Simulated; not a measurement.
# Si: what the fields show

```
Si
1.0
     6.39383    0.00000    0.00000
     0.00000    6.39383    0.00000
     0.00000    0.00000    6.39383
Si
12
Direct
  0.25000 0.00000 0.50000
  0.75000 0.50000 0.00000
  0.50000 0.00000 0.25000
  0.00000 0.50000 0.75000
  0.50000 0.25000 0.00000
  0.00000 0.75000 0.50000
  0.25000 0.50000 0.00000
  0.75000 0.00000 0.50000
  0.00000 0.25000 0.50000
  0.50000 0.75000 0.00000
  0.00000 0.50000 0.25000
  0.50000 0.00000 0.75000
```

Space group Im-3m; a cell that goes back to a database of computed crystals (as listed there, or changed since), not necessarily the ambient phase; computed pressure about 11 GPa in this cell.

The calculation used Kohn-Sham DFT of a periodic cell, LDA, JTH PAW.

The density is the valence pseudo-density of a PAW calculation; it isn't the true density close to the nuclei.

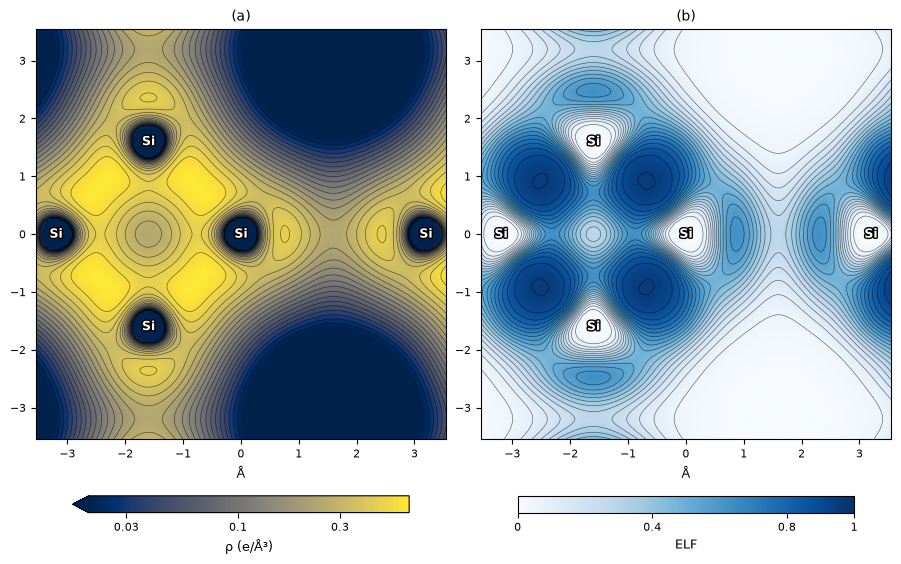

Figure 1. (a) valence pseudo-density; (b) ELF on the (001) plane of the conventional cell.

Describe what can be read from this map.

The section cuts through Si sites.
Si–Si (2.26 Å): the density is about 0.63 e/Å³ at the midpoint; the ELF peaks at about 0.95 between the atoms: a covalent bond.
The density dies away to nearly zero in the voids.

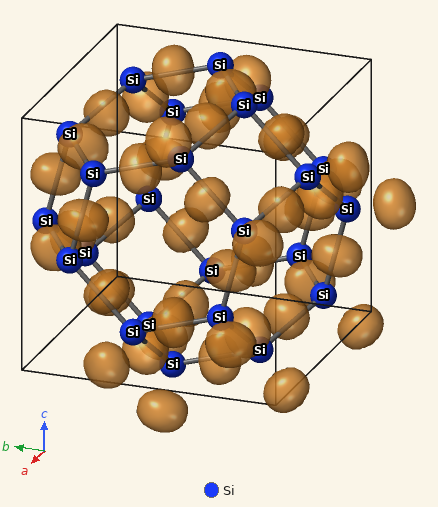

Figure 2. Isosurface of the electron localisation function at 0.85 (orange), seen at an oblique angle. Only the valence region is drawn (cores and ρ < 0.01 e/Å³ removed). Sticks mark near contacts.

Where are the electrons localised?

At this value the surface marks out 24 regions between bonded Si–Si atoms (shared pairs), counted in one cell of 12 atoms. Any copies at cell faces, edges or corners count once.

Timing: the run behind this (6 atoms in its input) took 1.9 s of wall time on 2 threads of Arm Neoverse V1, with a peak memory of 0.33 GiB. The command was `dft run input.yaml --threads 2 --pin off --max-ram 5120MiB --backend cpu --events-out ev --progress --plain --runs-dir out`. The host was shared, and the program was a development build.
